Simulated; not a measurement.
**Energy of HfS along an even scaling of the cell**

System: HfS (2 atoms in the cell).
Method: Kohn-Sham DFT of a periodic cell, LDA, built-in PAW, no spin polarisation.

The 6 runs differ only in the geometry, by an even scaling of the cell at fixed fractional positions. The structure derives from a Materials Project entry.

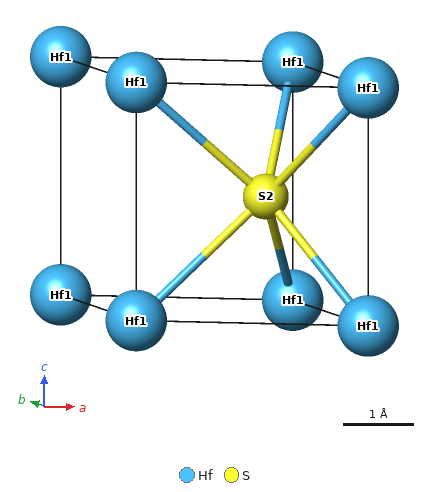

Figure 1. The structure of run 4 (ball-and-stick view of the cell of the calculation, seen slightly off an axis; atoms are numbered from 1 in the order of the input).

**Input of run 4**
```yaml
crystal:
  lattice:
    - [3.3851959966, 0.0, 0.0]
    - [-1.6925979983, 2.9316657298, 0.0]
    - [0.0, 0.0, 3.42923596]
  atoms:
    - { symbol: Hf, position: [0.0, 0.0, 0.0] }
    - { symbol: S, position: [0.6666666667, 0.3333333333, 0.5] }
hamiltonian:
  xc: lda
  pseudopotentials: { kind: paw }
kpoints:
  mp_grid: { grid: [9, 9, 8] }
scf:
  occupations: { method: fermi_dirac, width: 0.05 }
output:
  forces: true
  stress: true
  eigenvalues: true
```

Command:
```bash
dft run input.yaml --threads 2 --pin off --max-ram 5632MiB --backend cpu --events-out ev --progress --plain --runs-dir out
```

Run 5 differs from it as follows:
```diff
-    - [3.3851959966, 0.0, 0.0]
-    - [-1.6925979983, 2.9316657298, 0.0]
-    - [0.0, 0.0, 3.42923596]
+    - [3.4297431577, 0.0, 0.0]
+    - [-1.7148715789, 2.970244703, 0.0]
+    - [0.0, 0.0, 3.4743626608]
```

**Results, with one run withheld**

| run | volume per atom (Å³) | free energy per atom, from the lowest run given (meV) | pressure (GPa) |
| --- | --- | --- | --- |
| 1 | 15.995 | 2.51 | 3.12 |
| 2 | 16.336 | 0.00 | −0.68 |
| 3 | 16.676 | 5.14 | −4.08 |
| 4 | 17.016 | 17.10 | −7.13 |
| 5 | 17.697 | ? | ? |
| 6 | 18.037 | 87.14 | −14.44 |

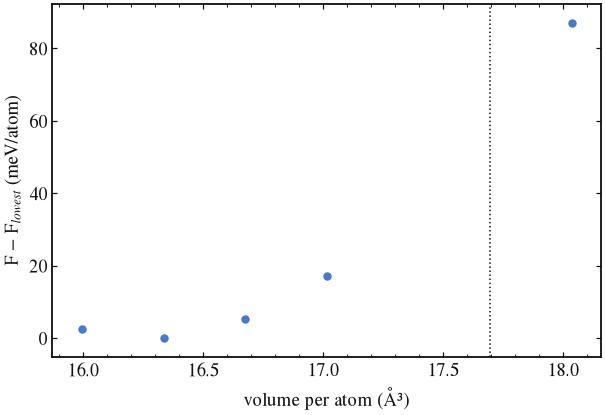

Figure 2. Free energy per atom of the runs given; the dotted line marks run 5.

Fit the runs given and predict run 5.

A cubic polynomial in V^(−2/3) (the Birch–Murnaghan form), fitted to the 5 runs given, misses them by under 0.01 meV per atom. With x = V^(−2/3) − 0.15252 Å⁻², it reads F = 8.3769 − 5287.8 x + 8.1745e+05 x² + 1.0168e+06 x³ (meV per atom). At run 5 it gives 58.74 meV per atom, and the run itself gives 58.72. The slope of the fit gives a pressure −dF/dV of −12.28 GPa there, and the run prints −12.27 GPa. The fit has its minimum at 16.271 Å³ per atom, where V d²F/dV² gives 176 GPa. Cell shape and fractional positions are held, so this is the stiffness under even scaling; the relaxed bulk modulus wasn't computed.

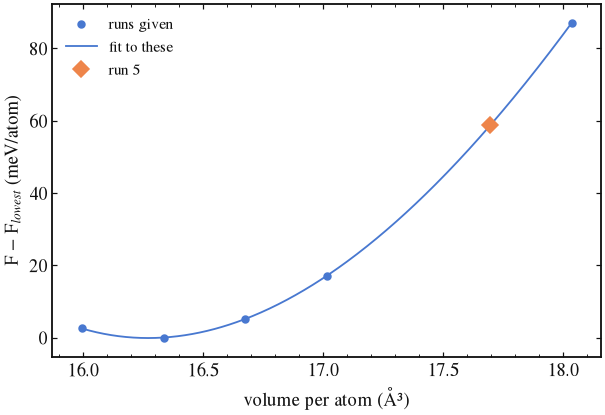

Figure 3. The fit and the withheld run.

**Output, shortened to warnings, some set-up lines, iterations and results (run 5)**
```
Basis set: ecut = 420 eV, 671 PW (Γ)
Symmetry: 12 space group operations
k-points: 60 of 648 (time reversal used)
Initial density: superposition of atomic densities (neutral atoms: chi_scale 0, normalization atom), corrected by the library's trained network
[...]
SCF iter   1: F=—  HF=-16349.699991 eV  |F-HF|=—  |Δ(HF+E_count)|=         —  Δρ=6.58e-3  dr2=1.55e-2  ethr=1.77e-3  ⟨swp⟩=5.1  Hψ=5149  notcnv=0
SCF iter   2: F=—  HF=-16349.697243 eV  |F-HF|=—  |Δ(HF+E_count)|=   2.75e-3  Δρ=4.14e-3  dr2=7.33e-3  ethr=4.85e-5  ⟨swp⟩=1.1  Hψ=1684  notcnv=0
SCF iter   3: F=—  HF=-16349.695035 eV  |F-HF|=—  |Δ(HF+E_count)|=   2.21e-3  Δρ=8.56e-4  dr2=1.75e-4  ethr=2.29e-5  ⟨swp⟩=2.0  Hψ=1951  notcnv=0
SCF iter   4: F=—  HF=-16349.694618 eV  |F-HF|=—  |Δ(HF+E_count)|=   4.17e-4  Δρ=3.66e-4  dr2=2.36e-5  ethr=5.47e-7  ⟨swp⟩=2.1  Hψ=2174  notcnv=0
SCF iter   5: F=—  HF=-16349.694607 eV  |F-HF|=—  |Δ(HF+E_count)|=   1.08e-5  Δρ=8.09e-5  dr2=4.44e-6  ethr=7.38e-8  ⟨swp⟩=2.0  Hψ=1928  notcnv=0
SCF iter   6: F=—  HF=-16349.694606 eV  |F-HF|=—  |Δ(HF+E_count)|=   1.49e-6  Δρ=2.50e-5  dr2=3.01e-7  ethr=1.39e-8  ⟨swp⟩=2.0  Hψ=1925  notcnv=0
SCF iter   7: F=-16349.694606 eV  HF=-16349.694606 eV  |F-HF|=3.30e-9  |Δ(HF+E_count)|=   8.66e-8  Δρ=6.11e-6  dr2=8.44e-9  ethr=3.13e-10  ⟨swp⟩=4.5  Hψ=4514  notcnv=0
SCF 1 converged in 7 iterations: F = -16349.694606 eV  dr2 = 8.44e-9
SCF converged after 7 iterations
Free energy (F): -16349.694606 eV
Harris-Foulkes:  -16349.694606 eV  (|F-HF|=3.30e-9)
Internal energy: -16349.693521 eV  (E = F + TS)
E sigma→0 (E₀):  -16349.694063 eV
Entropy (-TS):   -0.001085 eV (-0.542 meV/atom)
Fermi energy:    17.531456 eV
--- Per-component energies (eV) ---
  E_band       = 4.006469
  E_kinetic    = 532.461223
  E_local      = -5784.700096  (includes V_loc(G=0)·N_el)
  E_nonlocal   = -1204.553125
  E_hartree    = 2701.858198
  E_xc         = -394.663838
  E_vxc        = -355.632606  (∫ρ·V_xc dr)
  E_paw        = -7253.092441  (= ΣΔE_a)
  E_vpaw       = 1412.713122  (= ΣTr[D̂ρ^β])
  E_aug_tail   = 0.000000  (compensation charges beyond the density's cutoff)
  E_ewald      = -4949.613883
  E_core_change = 2.610440  (= ΣΔE_core)
  E_smearing   = -0.001085  (= −TS)
  E_closure    = 0.000000  (closes the sum)
  Σ components = -16349.694606   (vs F -16349.694606, Δ=0.00e0)
--- Forces (eV/Å), atoms counted from 1 ---
  atom   1  Hf     0.00000000     0.00000000     0.00000000
  atom   2  S      0.00000000     0.00000000     0.00000000
  max |Σ_I F_I| component: 1.92e-16 eV/Å
--- Stress (GPa, compression-positive) ---
      -11.699247      -0.000000       0.000000
        0.000000     -11.699247       0.000000
        0.000000       0.000000     -13.425756
  P = ⅓ Tr σ = -12.2747 GPa (-122.747 kbar)
```

Notes: Spin–orbit coupling is left out, which matters for Hf.

Run times: 6 timed runs behind this (LDA single point; inputs of 2 atoms) took 2 to 4.1 s of wall time each (median 3.7 s), on 2 threads of Arm Neoverse V1. The hosts were shared, so the times are rough. The program was a development build.
